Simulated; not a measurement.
# Single-point calculation, with input and output: TiGa23N24 (part 1 of 2)

System: TiGa23N24 (defect cell, 48 atoms in the cell).
Method: DFT PBE, scalar-relativistic, plane waves, PAW, spin-polarised.

The structure derives from an entry of the Crystallography Open Database.

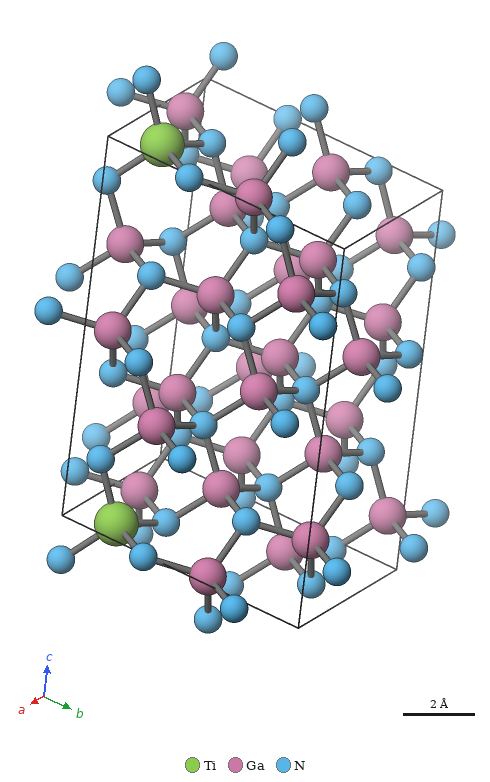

Fig. 1: The input geometry (ball-and-stick view of the cell of the calculation, seen slightly off an axis; bonded neighbours outside the cell are drawn too). Near neighbours in the crystal (not all of them lie inside the picture): Ti has 4 N at 1.96 to 1.99 Å; Ga has 4 N at 1.93 to 1.96 Å; N has 3 Ga at 1.94 to 1.96 Å and 1 Ti at 1.96 to 1.99 Å; N has 4 Ga at 1.93 to 1.96 Å.

The input
```yaml
crystal:
  lattice:
    - [-4.77, 2.753961, 5.166]
    - [4.77, -2.753961, 5.166]
    - [4.77, 8.261882, -5.166]
  atoms:
    - { symbol: Ti, position: [0.8282137475, 0.1586968744, -0.0017121627], spin: 0.45 }
    - { symbol: Ga, position: [0.3339824566, 0.6669112492, 6.74953e-05] }
    - { symbol: Ga, position: [0.1677251894, -0.0006928577, 0.1677578273] }
    - { symbol: Ga, position: [0.6661372229, 0.5020048276, 0.167955913] }
    - { symbol: Ga, position: [0.4994765225, 0.8333245591, 0.3332610473] }
    - { symbol: Ga, position: [0.00150323, 0.3350925381, 0.3356903004] }
    - { symbol: Ga, position: [0.833546805, 0.6664649378, 0.4998371284] }
    - { symbol: Ga, position: [0.3335213778, 0.1667401258, 0.5000236461] }
    - { symbol: Ga, position: [0.1671292888, 0.4995088901, 0.6664228998] }
    - { symbol: Ga, position: [0.665539937, -0.0009873179, 0.663446477] }
    - { symbol: Ga, position: [0.4991303548, 0.3335407936, 0.8328744772] }
    - { symbol: Ga, position: [0.0020376604, 0.8302050774, 0.8317777915] }
    - { symbol: Ga, position: [0.4136066094, 0.0830191866, -5.83271e-05] }
    - { symbol: Ga, position: [0.9165688203, 0.5823878238, -0.0006499962] }
    - { symbol: Ga, position: [0.7500524485, 0.914880251, 0.1681630844] }
    - { symbol: Ga, position: [0.2497458326, 0.4158484453, 0.1663040638] }
    - { symbol: Ga, position: [0.0835872564, 0.7494986275, 0.3333782264] }
    - { symbol: Ga, position: [0.5836704744, 0.2498823297, 0.3335117272] }
    - { symbol: Ga, position: [0.4169558039, 0.5826276141, 0.49943646] }
    - { symbol: Ga, position: [0.9170787002, 0.082778646, 0.4997181349] }
    - { symbol: Ga, position: [0.7500941932, 0.4158655594, 0.6661156608] }
    - { symbol: Ga, position: [0.2504067462, 0.9160844975, 0.6659747862] }
    - { symbol: Ga, position: [0.0835432886, 0.2492290629, 0.8322136912] }
    - { symbol: Ga, position: [0.5823428394, 0.7473837692, 0.8317679261] }
    - { symbol: "N", position: [0.0207656858, 0.3527833506, -0.0010030131] }
    - { symbol: "N", position: [0.5237655408, 0.8565693997, -0.00026574] }
    - { symbol: "N", position: [0.3547845602, 0.1881426629, 0.1672736652] }
    - { symbol: "N", position: [0.8557299603, 0.6874513932, 0.1663820938] }
    - { symbol: "N", position: [0.6882009846, 0.0216787964, 0.333767288] }
    - { symbol: "N", position: [0.1887454058, 0.5216089552, 0.3330966749] }
    - { symbol: "N", position: [0.0219849987, 0.8547438716, 0.499793533] }
    - { symbol: "N", position: [0.5219661829, 0.3548699888, 0.4999077215] }
    - { symbol: "N", position: [0.3551770738, 0.6879489459, 0.6659881254] }
    - { symbol: "N", position: [0.8552714136, 0.1880284713, 0.6659938261] }
    - { symbol: "N", position: [0.6885326301, 0.5209897648, 0.8329479166] }
    - { symbol: "N", position: [0.188276172, 0.0208421635, 0.8322443092] }
    - { symbol: "N", position: [0.6014890124, 0.2737300772, 0.0011896151], spin: -0.01 }
    - { symbol: "N", position: [0.1055432324, 0.7721336877, 9.99385e-05] }
    - { symbol: "N", position: [0.9395919411, 0.104981538, 0.1704629325], spin: -0.01 }
    - { symbol: "N", position: [0.4376815329, 0.605997729, 0.16678334] }
    - { symbol: "N", position: [0.2720190519, 0.9382501189, 0.3339163863] }
    - { symbol: "N", position: [0.7719674667, 0.4383810296, 0.333457997] }
    - { symbol: "N", position: [0.6048698022, 0.7705466718, 0.4986915221] }
    - { symbol: "N", position: [0.1059832299, 0.2716204849, 0.5008760938] }
    - { symbol: "N", position: [0.93892272, 0.6033404685, 0.6656443941] }
    - { symbol: "N", position: [0.4390019873, 0.1051151261, 0.6667661512] }
    - { symbol: "N", position: [0.271802881, 0.4389332904, 0.8333743098] }
    - { symbol: "N", position: [0.7719973857, 0.9335668276, 0.8283626279], spin: -0.01 }
magnetization:
  spin_polarized: true
basis:
  ecutwfc: 420
  fft_grid_basis: typed
kpoints:
  mp_grid: { grid: [2, 2, 2] }
hamiltonian:
  xc: pbe
  pseudopotentials: { kind: paw }
scf:
  occupations: { method: gaussian, width: 0.05 }
  n_extra_bands: 18
output:
  forces: true
  stress: false
  eigenvalues: true
  bader: false
  write_density: false
  volumetric_format: npy
  populations: true
  band_densities:
    - { e_range: [-0.25, 0.25] }
    - { e_range: [-1.2, 0.0] }
    - { e_range: [0.0, 1.2] }
  dos:
    e_range: [-30, 8]
    de: 0.02
    method: { smearing: { sigma: 0.03, scheme: gaussian } }
    projected: { site_lists: { Ga: [Ga], "N": ["N"], Ti: [Ti] } }
checkpoint:
  read: start.run
  write: ck
  compress: false
  write_wavefunctions: false
  write_every: 100000
```

Hardware: 8 threads of Intel Xeon (Sapphire Rapids), 32 GiB of memory available, shared host.

Launched with:
```bash
dft run input.yaml --threads 8 --pin off --max-ram 16384MiB --backend cpu --events-out ev --progress --plain --runs-dir out
```

The program's output
```
Warning: the band count 234 (scf.n_extra_bands) hosts the net moment |M| = 0.4200 μB (N_el = 431) but caps the reachable moment at 2·n_bands − N_el = 37.0000 μB, below the 264 bands that the automatic rule leaves for it — a moment growing past the seed, or the majority channel's smearing tail, pins there with fewer empty majority states than that count leaves; raise or omit scf.n_extra_bands unless the cap is intended
Warning: checkpoint.read: spin seed differs: saved fc223cdbd715…, current fca3aac62dbd…; the loaded state replaces the seed-built initial guess (but the starting_ns of a DFT+U solve that opens without the state's occupation matrices), so the run may converge into the producing seed's basin, or, where the symmetry group that follows from this deck's starting moments and starting_ns does not hold the saved magnetisation, lose that magnetisation at its first build. Where atoms have moved since the state was saved, this difference can also decide whether moments are moved with them. A self-consistent run of this deck without the state starts from its starting moments and, under a DFT+U term, its starting_ns
scf.n_extra_bands = 18 over 216 filled bands (N_el = 431.0): the run solves 234 bands
Engine: dft, x86_64-unknown-linux-gnu
Pseudopotentials: kind: paw
Pseudopotential: Ti, paw, valence charge 12, recommended cutoff 420 eV (normal), Ti.paw
Pseudopotential: Ga, paw, valence charge 13, recommended cutoff 420 eV (normal), Ga.paw
Pseudopotential: N, paw, valence charge 5, recommended cutoff 420 eV (normal), N.paw
Functional definition: PBE
  parameter kappa = 0.804
  parameter beta = 0.06672455060314922
  exchange = pbe_x(kappa = kappa, mu = beta*pi^2/3)
  correlation = pbe_c(beta = beta)
Crystal: 48 atoms, lattice volume = 542.901 Å³
Basis set: ecut = 420 eV, 10589 PW (Γ), exchange–correlation on 108×108×150 points (8 copies of the dense FFT grid, shifted against one another)
Bands: 234, of which v1, the nominal top of the filled ones, is band 216 counted from 1 (215 counted from 0)
Symmetry: 1 space group operations
Space group: P1 (ITA 1), of the structure as read, at distance tolerance 8.2e-5 Å
Magnetic group: BNS 1.1 (UNI 1), of the structure as read, at distance tolerance 8.2e-5 Å
k-points: 8
Non-local potential: Ti, projectors of the file, l = 0: 3, l = 1: 2, l = 2: 3, l = 3: 1
Non-local potential: Ga, projectors of the file, l = 0: 2, l = 1: 2, l = 2: 3, l = 3: 1
Non-local potential: N, projectors of the file, l = 0: 2, l = 1: 2, l = 2: 1
PAW form: soft (Blöchl's): semilocal exchange-correlation on the pseudo side does not see the compensation charge
PAW one-centre angular grid: Ti, 590 points (default); XC on 64 Gauss nodes
PAW one-centre angular grid: Ga, 590 points (default); XC on 64 Gauss nodes
PAW one-centre angular grid: N, 110 points (default); XC on 64 Gauss nodes
Initial density: read from a saved state, or passed on in memory by an earlier SCF of this step, an earlier step, the calling program or the single point that the run made first
Stability of the state it starts from, as read at its close in the collinear treatment: not read negative (Ritz values of 1 − χ₀K, real part plus size of imaginary part, from 0.47 to 0.72, by its mixing steps under no symmetry); its run was given moments
Starting moments: Σ|m| = 0.48 μB on 4 of 48 sites; this step starts from the density that it was given
Initial wavefunctions: pseudopotential atomic-orbital guess
Functional: x = pbe(κ = 0.804, μ = 0.2195149727645171), c = pbe(β = 0.06672455060314922)
iter 1 solved again at ethr=9.18e-9 eV; its pass at ethr=3.10e-3 eV (dr2=3.96e-5 eV) is discarded
SCF iter   1: F=—  HF=-98746.713318 eV  |F-HF|=—  |Δ(HF+E_count)|=         —  Δρ=8.94e-7 (↑8.94e-7 ↓5.09e-7)  dr2=1.37e-8  dr2_m=5.67e-10  M=0.750 μB ∫|m|=0.852 μB  β_m=0.30  ethr=9.18e-9  ⟨swp⟩=3.4  Hψ=25659  notcnv=0
preconditioner: auto → Kerker (q_TF=auto, 2.625 Å⁻¹)  [metal: Δε(μ)=0.005 eV  Ē_g=14.646 eV  σ=0.050 eV  W_gap=0.06  n_scr=166 (ndim 8)  ℏωp=32.8 eV  f_vac=0.007  D(μ)=7.30/eV (n_scr^D=32)]
spin=Collinear: Kerker preconditioning applied to the charge; magnetization (m = ρ↑ − ρ↓) channel mixes plain (no charge-response kernel on spin).
SCF iter   2: F=-98746.713318 eV  HF=-98746.713318 eV  |F-HF|=5.30e-9  |Δ(HF+E_count)|=   4.26e-9  Δρ=6.18e-7 (↑6.18e-7 ↓2.83e-7)  dr2=7.53e-9  dr2_m=3.57e-10  M=0.750 μB ∫|m|=0.852 μB  ethr=3.18e-12  ⟨swp⟩=6.1  Hψ=12909  notcnv=0
SCF 1 converged in 2 iterations: F = -98746.713318 eV  dr2 = 7.53e-9
  greatest PAW one-centre occupation: 0.999 electrons in one spin orbital (limit 2), on the Ti atom at site 0 (counted from 0), in its partial waves of l = 0
NSCF: frozen V_eff on 8 k-points
SCF converged after 2 iterations
Magnetization: 0.7500 μB (215.8750 up, 215.1250 down)
Absolute magnetization: 0.8433 μB (∫|ρ↑−ρ↓|, with the PAW one-centre terms)
Spin contamination: 0.0030 ħ² per cell (⟨S²⟩ above its minimum at these occupations)
Per-site moments (μB) at R_I (Å): [(0.4515984920654554, 0.8067317603425077), (9.067018135117325e-5, 0.8000304394795889), (0.0002323462387052402, 0.7983125138220664), (0.002627879834671909, 0.7997308973819468), (0.0003532585138450685, 0.7989372281656916), (0.0023955253552901865, 0.7988718511159033), (7.431519479980585e-5, 0.800507454372377), (5.524538119569767e-5, 0.7998142294637921), (0.00019457465369640106, 0.7982349232008022), (0.0018952507544964603, 0.7974670382551805), (0.00026254496706027683, 0.7997058199832309), (0.0019819904707964356, 0.797175683939943), (0.002124432225333417, 0.7988132030346277), (0.0025375226646497, 0.8005538273423561), (0.002240719028675846, 0.7985223655566732), (0.002044737521789459, 0.8006043703649217), (0.0001226703723335627, 0.8004188624656445), (5.709701301608129e-5, 0.8006482118469013), (3.8755810065632856e-5, 0.8003550547829904), (5.408639091410819e-5, 0.8004590934099579), (5.940777304523884e-5, 0.8003798663936098), (8.443347528473687e-5, 0.8007040256375653), (0.0002756562247999863, 0.8005875932539809), (-8.692039791610095e-5, 0.798199668182502), (-0.0038027031257149195, 0.8035488746543683), (-5.96836389255338e-5, 0.8029531758017604), (0.0012616657161405541, 0.7992991466932174), (0.0013285221685709167, 0.7988678921015664), (0.0013437716369990446, 0.7985223655566732), (0.0006545241118112461, 0.8004188624656445), (0.00013863625345876575, 0.8006403290786238), (9.970736255247524e-5, 0.8003550547829904), (-0.00010940319866987204, 0.798199668182502), (0.0011031609575754776, 0.8004074584803749), (0.00017468819486855634, 0.7986965592570496), (0.0018489097222854445, 0.7988132030346277), (-0.005479689405001426, 0.8007289696177422), (0.002382857561988656, 0.8013134555972395), (-0.006411744208578512, 0.8011375192370431), (0.0030991436190788675, 0.7993412179240397), (0.00026664459429434677, 0.7983125138220664), (0.000641178368114731, 0.8005124887736865), (0.0002601082350154031, 0.7974670382551805), (0.0011462838649178462, 0.7982349232008022), (0.0005556878254844146, 0.797175683939943), (0.0004351099660563322, 0.8005616761769012), (-0.0001183383343383484, 0.7997058199832309), (-0.008537723903546415, 0.8018577660611271)]
Free energy (F): -98746.713318 eV
Harris-Foulkes:  -98746.713318 eV  (|F-HF|=5.30e-9)
Internal energy: -98746.704191 eV  (E = F + TS)
E sigma→0 (E₀):  -98746.708755 eV
Entropy (-TS):   -0.009126 eV (-0.190 meV/atom)
Fermi energy:    12.875877 eV
--- Per-component energies (eV) ---
  E_band       = -195.318020
  E_kinetic    = 6107.788449
  E_local      = -45780.437723  (includes V_loc(G=0)·N_el)
  E_nonlocal   = 10966.208908
  E_hartree    = 21026.001423
  E_xc         = -3127.619782
  E_vxc        = -3293.704841  (∫ρ·V_xc dr)
  E_paw        = -49942.348016  (= ΣΔE_a)
  E_vpaw       = -10247.178160  (= ΣTr[D̂ρ^β])
  E_aug_tail   = 0.000748  (compensation charges beyond the density's cutoff)
  E_ewald      = -37996.298199
  E_smearing   = -0.009126  (= −TS)
  E_closure    = 0.000000  (closes the sum)
  Σ components = -98746.713318   (vs F -98746.713318, Δ=0.00e0)
--- Forces (eV/Å), atoms counted from 1 ---
  atom   1  Ti     0.00146848    -0.00189217    -0.00089075
  atom   2  Ga    -0.00011079    -0.00018225    -0.00008822
  atom   3  Ga     0.00023132    -0.00063202    -0.00044149
  atom   4  Ga     0.00079806    -0.00004976    -0.00029655
  atom   5  Ga     0.00001801    -0.00028841    -0.00014491
  atom   6  Ga    -0.00034759    -0.00024398     0.00012051
  atom   7  Ga    -0.00012468     0.00019772    -0.00006737
  atom   8  Ga    -0.00031332    -0.00009599     0.00001484
  atom   9  Ga     0.00020439     0.00022545    -0.00030208
  atom  10  Ga    -0.00001479     0.00020747     0.00027939
  atom  11  Ga     0.00047246    -0.00041325    -0.00044297
  atom  12  Ga     0.00014680    -0.00006317    -0.00054445
  atom  13  Ga    -0.00050300     0.00003177     0.00001589
  atom  14  Ga     0.00085560    -0.00062656     0.00085531
  atom  15  Ga    -0.00001818    -0.00045125     0.00030041
  atom  16  Ga     0.00008404     0.00019996     0.00012489
  atom  17  Ga     0.00037822     0.00016936     0.00071253
  atom  18  Ga     0.00006086    -0.00000625     0.00047623
  atom  19  Ga    -0.00010891    -0.00004508     0.00024014
  atom  20  Ga     0.00030225     0.00034646     0.00022897
  atom  21  Ga    -0.00026553    -0.00008643     0.00036236
  atom  22  Ga     0.00024413     0.00015711     0.00064734
  atom  23  Ga     0.00019808    -0.00019411     0.00005107
  atom  24  Ga     0.00047035    -0.00027985    -0.00075264
  atom  25  N     -0.00086027    -0.00002499     0.00003351
  atom  26  N      0.00019747     0.00003404     0.00076128
  atom  27  N     -0.00016849     0.00020403     0.00028332
  atom  28  N     -0.00028714    -0.00018514    -0.00001968
  atom  29  N      0.00009203    -0.00018065    -0.00034685
  atom  30  N     -0.00007624     0.00013803     0.00016923
  atom  31  N     -0.00006109    -0.00018499    -0.00005121
  atom  32  N     -0.00006357    -0.00014113    -0.00009351
  atom  33  N     -0.00005711     0.00043983    -0.00001271
  atom  34  N     -0.00024143    -0.00014456     0.00010352
  atom  35  N      0.00011747     0.00025748     0.00014026
  atom  36  N     -0.00034687     0.00012537     0.00034994
  atom  37  N     -0.00098215     0.00023734     0.00029709
  atom  38  N     -0.00012550     0.00030452    -0.00043202
  atom  39  N     -0.00070047     0.00114379    -0.00062978
  atom  40  N     -0.00009476     0.00027384     0.00011906
  atom  41  N      0.00002047     0.00043392    -0.00040039
  atom  42  N     -0.00010468     0.00004969    -0.00060559
  atom  43  N      0.00003658     0.00026744    -0.00039552
  atom  44  N      0.00016751     0.00027036    -0.00032782
  atom  45  N     -0.00007420    -0.00015942    -0.00008542
  atom  46  N     -0.00006915     0.00009957    -0.00054893
  atom  47  N     -0.00025595     0.00010199     0.00020396
  atom  48  N     -0.00019744     0.00066652     0.00103899
  max |Σ_I F_I| component: 1.16e-5 eV/Å
--- Band table (eV; the first three rows and the last of 16) ---
```

Cost: the run behind this (48 atoms in its input, 2 SCF iterations) took 54 s (wall time) on 8 threads of Intel Xeon Platinum 8488C (Sapphire Rapids). The machine was shared, so the time is rough. The program was a development build.
